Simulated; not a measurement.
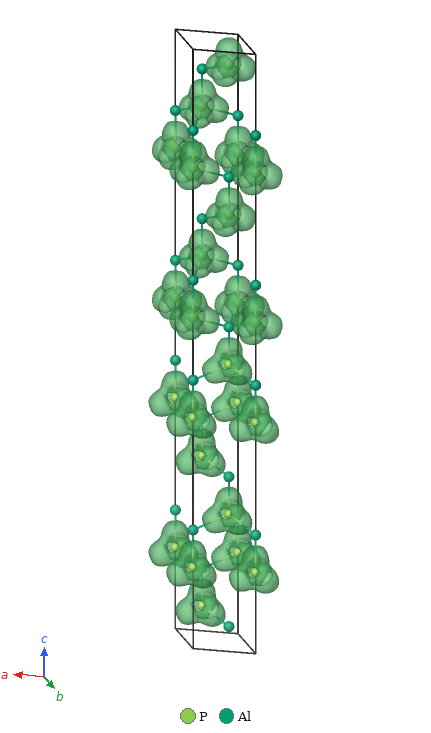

AlP (interface cell). Isosurface of the ELF at 0.75 (green), seen at an oblique angle. Only the valence region is drawn (cores and ρ < 0.01 e/Å³ removed). Sticks mark near contacts.

Theory: DFT PBE, scalar-relativistic, plane waves, PAW.

Core electrons are frozen (PAW), and the valence fields are smoothed inside the atomic spheres.

Input

```
crystal:
  lattice:
    - [3.8938964322, 0.0, 0.0]
    - [-1.9469482161, 3.37221323, 0.0]
    - [0.0, 0.0, 38.1522374807]
  atoms:
    - { symbol: P, position: [0.6666666667, 0.3333333333, 0.0521666667] }
    - { symbol: Al, position: [0.3333333333, 0.6666666667, 0.0313333333] }
    - { symbol: Al, position: [0.6666666667, 0.3333333333, 0.1146666667] }
    - { symbol: P, position: [0.0, 0.0, 0.1355] }
    - { symbol: Al, position: [1.0, 0.0, 0.198] }
    - { symbol: P, position: [0.6666666667, 0.3333333333, 0.3021666667] }
    - { symbol: P, position: [0.3333333333, 0.6666666667, 0.2188333333] }
    - { symbol: Al, position: [0.3333333333, 0.6666666667, 0.2813333333] }
    - { symbol: Al, position: [0.6666666667, 0.3333333333, 0.3646666667] }
    - { symbol: P, position: [0.0, 0.0, 0.3855] }
    - { symbol: Al, position: [1.0, 0.0, 0.448] }
    - { symbol: P, position: [0.3333333333, 0.6666666667, 0.4688333333] }
    - { symbol: Al, position: [0.6666666667, 0.3333333333, 0.9478333333] }
    - { symbol: P, position: [0.3333333333, 0.6666666667, 0.9686666667] }
    - { symbol: P, position: [0.6666666667, 0.3333333333, 0.8853333333] }
    - { symbol: Al, position: [0.0, 0.0, 0.8645] }
    - { symbol: P, position: [1.0, 0.0, 0.802] }
    - { symbol: Al, position: [0.6666666667, 0.3333333333, 0.6978333333] }
    - { symbol: Al, position: [0.3333333333, 0.6666666667, 0.7811666667] }
    - { symbol: P, position: [0.3333333333, 0.6666666667, 0.7186666667] }
    - { symbol: P, position: [0.6666666667, 0.3333333333, 0.6353333333] }
    - { symbol: Al, position: [0.0, 0.0, 0.6145] }
    - { symbol: P, position: [1.0, 0.0, 0.552] }
    - { symbol: Al, position: [0.3333333333, 0.6666666667, 0.5311666667] }
basis:
  ecutwfc: 420
kpoints:
  mp_grid: { grid: [12, 12, 1] }
hamiltonian:
  xc: pbe
scf:
  occupations: { method: gaussian, width: 0.05 }
output:
  forces: true
  stress: true
  eigenvalues: true
  populations: true
  write_density: true
  write_potential: true
  elf: true
  volumetric_format: npy
relax:
  adjacent_minimum: "off"
  f_tol: 0.02
  max_steps: 60
  cell: { fix: [a, b, alpha, beta, gamma], stress_tol: 0.1 }
```

Launched as:

```sh
dft run input.yaml --threads 2 --pin off --max-ram 5120MiB --backend cpu --events-out ev --progress --plain --runs-dir out
```

The fields are those of the relaxed geometry.

Question: Where are the electrons localised?

Answer: The surface consists of twelve regions on P in which the atom's valence shell and bonds are merged, counted in one cell of 24 atoms. Any copies at cell faces, edges or corners count once. Along the contacts the grid gives the following. Al–P (2.38 Å): the ELF peaks at about 0.95 between the atoms, as expected for localised, covalent bonding.

Timing: a run of the PBE cell relaxation behind this (24 atoms in its input) took 3 min of wall time on 2 threads of Arm Neoverse V2, with a peak memory of 1.1 GiB. The host was shared with other jobs. The program was a development build.
